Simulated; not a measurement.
**MgF$_{2}$: density, localisation and related maps**

Input file:

```
crystal:
  lattice:
    - [4.6213, 0.046213, 0.046213]
    - [0.046213, 4.6213, 0.046213]
    - [0.030159, 0.030159, 3.0159]
  atoms:
    - { symbol: Mg, position: [0.0, 0.0, 0.0] }
    - { symbol: Mg, position: [0.5, 0.5, 0.5] }
    - { symbol: F, position: [0.3028, 0.3028, 0.0] }
    - { symbol: F, position: [0.1972, 0.8028, 0.5] }
    - { symbol: F, position: [0.6972, 0.6972, 0.0] }
    - { symbol: F, position: [0.8028, 0.1972, 0.5] }
kpoints:
  mp_grid: { grid: [5, 5, 7] }
scf:
  occupations: { method: fermi_dirac, width: 0.02 }
hamiltonian:
  xc: lda
  pseudopotentials: { kind: paw }
output:
  forces: true
  stress: true
  eigenvalues: true
  efg: { contact_densities: true }
  write_density: true
  write_potential: true
  elf: true
  volumetric_format: npy
```

Command:

```sh
dft run input.yaml --threads 2 --pin off --max-ram 8192MiB --backend cpu --events-out ev --progress --plain --runs-dir out
```

Below, planes, directions and counts refer to the conventional cell (a = 6.60 Å, b = 6.47 Å, c = 3.02 Å, α = 90.00°, β = 91.61°, γ = 90.00°).

Space group C2/m; changed on purpose from its base cell (equal xy, yz and zx shear strains of +2 %, PAW files); computed pressure about −3 GPa in this cell.

Method: DFT, LDA, PAW with the program's default frozen-core files, scalar-relativistic.

The density is the valence pseudo-density of a PAW calculation; it isn't the true density close to the nuclei.

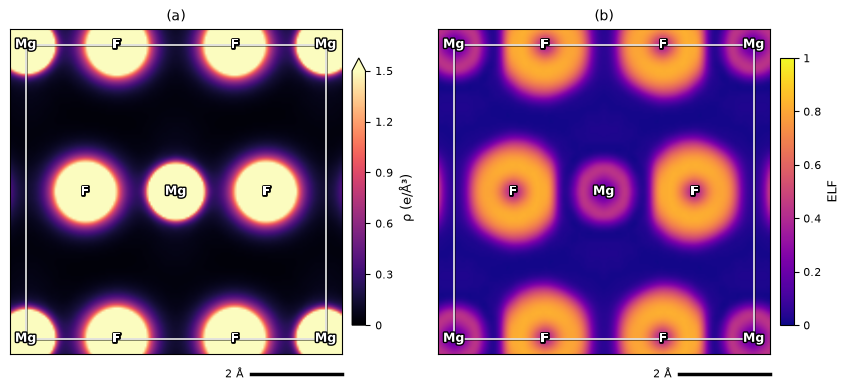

Figure 1. (a) valence pseudo-density; (b) electron localisation function on the (001) plane of the conventional cell.

> What do the fields say about this system?

- The section cuts through Mg and F sites.
- Mg–F (2.00 Å): ρ is about 0.35 e/Å³ halfway; the ELF peaks at about 0.80 in the valence shell of F, 0.5 Å from its nucleus, and is about 0.20 at the midpoint; an ionic contact with no shared pair.
- Between the atoms the lowest density in this plane is 0.03 e/Å³.

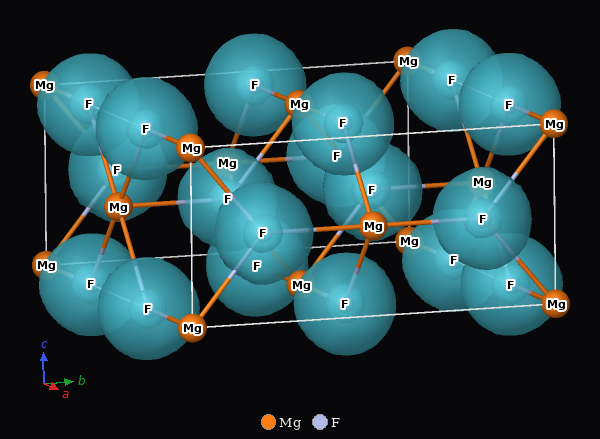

Figure 2. Isosurface of the ELF at 0.7 (cyan), seen slightly off an axis. Core shells and regions of very low density are left out. Sticks mark near contacts.

> What do the ELF domains correspond to?

The surface consists of eight regions wrapped around F (the valence shell of each), counted in one cell of 12 atoms. Regions shared between cells count once. Along the contacts the grid gives the following. Mg–F (1.96 Å): the ELF peaks at about 0.80 in the valence shell of F, 0.6 Å from its nucleus, and is about 0.25 at the midpoint (a largely ionic contact). Mg–F (2.02 Å): the ELF peaks at about 0.80 in the valence shell of F, 0.6 Å from its nucleus, and is about 0.20 at the midpoint: an ionic contact with no shared pair.

> Does the calculation make it a metal, or give it a gap?

It is gapped, with a Kohn–Sham gap of 6.9 eV on the k-point mesh, an upper bound to the gap of this method.

Time and hardware: the run behind this (6 atoms in its input) needed 2.8 s on 2 threads of Intel Xeon Platinum 8488C (Sapphire Rapids), with a peak memory of 0.42 GiB. The host was shared with other jobs. The program was a development build.
